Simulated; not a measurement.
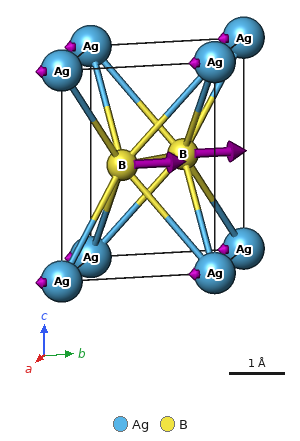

The lowest optical mode of solid AgB2, space group P6/mmm (No. 191), at the zone centre. Displacements are drawn as purple arrows; their common scale and sign are arbitrary. Style: ball-and-stick. Shown: the cell of the calculation, slightly off an axis.

Theory: DFT PBEsol, scalar-relativistic, plane waves, PAW.

Input file:
```yaml
crystal:
  lattice:
    - [3.0069147592, 0.0, 0.0]
    - [-1.5034573796, 2.6040645685, 0.0]
    - [0.0, 0.0, 3.9476821422]
  atoms:
    - { symbol: Ag, position: [0.0, 0.0, 0.0] }
    - { symbol: B, position: [0.3333333333, 0.6666666667, 0.5] }
    - { symbol: B, position: [0.6666666667, 0.3333333333, 0.5] }
basis:
  ecutwfc: 420
kpoints:
  mp_grid: { grid: [18, 18, 10] }
hamiltonian:
  xc: pbesol
scf:
  occupations: { method: fermi_dirac, width: 0.15 }
output:
  eigenvalues: true
phonons:
  method: dfpt
  eigenvectors: true
```

Launched with:
```bash
dft run input.yaml --threads 1 --pin off --max-ram 3072MiB --backend cpu --events-out ev --progress --plain --runs-dir out
```

The frequencies depend somewhat on the k-mesh and the smearing.

Q: Is the structure stable against all modes at this point?

A: No. This is the E₁u mode (doubly degenerate; one member of the set is drawn) at 0.87i THz, the lowest optical level, infrared-active by symmetry. The B sublattice moves against the Ag sublattice, along b; the kinetic energy is shared as B 83 %, Ag 17 %. In this calculation the crystal has no gap, so free carriers would screen its infrared response. The frequency is imaginary, so the structure is unstable against this distortion. Freezing in the drawn pattern lowers the space group from P6/mmm to Amm2 (No. 38).

Time and hardware: a run of the PBEsol phonon calculation behind this took 2.2 min of wall time on one thread of Arm Neoverse V1, with a peak memory of 1 GiB. The host was shared with other jobs. The program was a development build.
